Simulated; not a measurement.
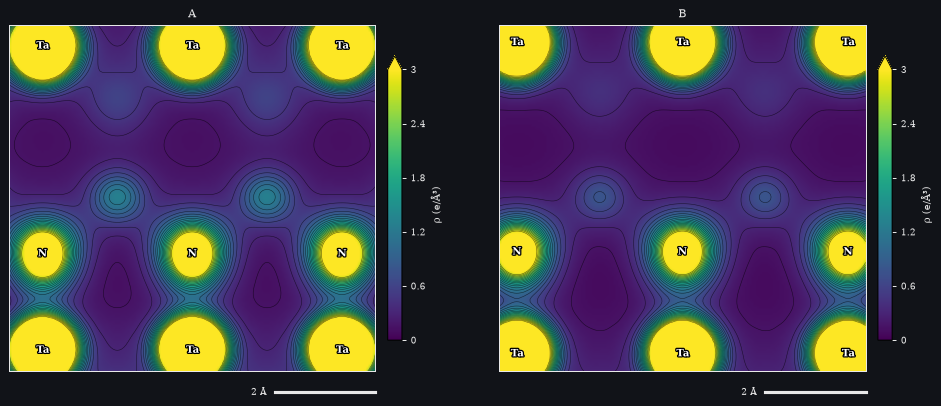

TaN. The valence charge density (pseudo) of two cells that differ in size and shape, on the (100) plane of each (indices in the axes of the calculation cell), at one length scale and on one colour scale; one has 11.6 and the other 14.4 Å³ an atom.

Level of theory: DFT PBE, scalar-relativistic, plane waves, PAW.

The density is the valence pseudo-density of a PAW calculation; it isn't the true density close to the nuclei.

The larger cell:

```
Ta N
1.0
     3.28603    0.00000    0.00000
    -1.64301    2.84578    0.00000
     0.00000    0.00000    6.17844
Ta N
2 2
Direct
  0.33333 0.66667 0.02898
  0.66667 0.33333 0.52898
  0.33333 0.66667 0.35602
  0.66667 0.33333 0.85602
```

The smaller cell: a = 2.973 Å, b = 2.973 Å, c = 6.038 Å, α = 90.00°, β = 90.00°, γ = 120.00°.

Q: Which is the denser cell? Describe the effect of the change.

A: Panel A is the smaller cell, by 20 % in volume. From the larger cell to the smaller, Ta–N goes from 2.02 to 1.91 Å, and the density at its midpoint from 0.92 to 1.2 e/Å³; the pressure goes from −19 to 39 GPa.

Time and hardware: of two timed runs behind this (PBE fixed-volume relaxation; inputs of 4 atoms), the shorter needed 67 s of wall time and the longer 92 s, on one thread of AMD EPYC 7R43 (Zen 3). The hosts were shared, so the times are rough. The program was a development build.
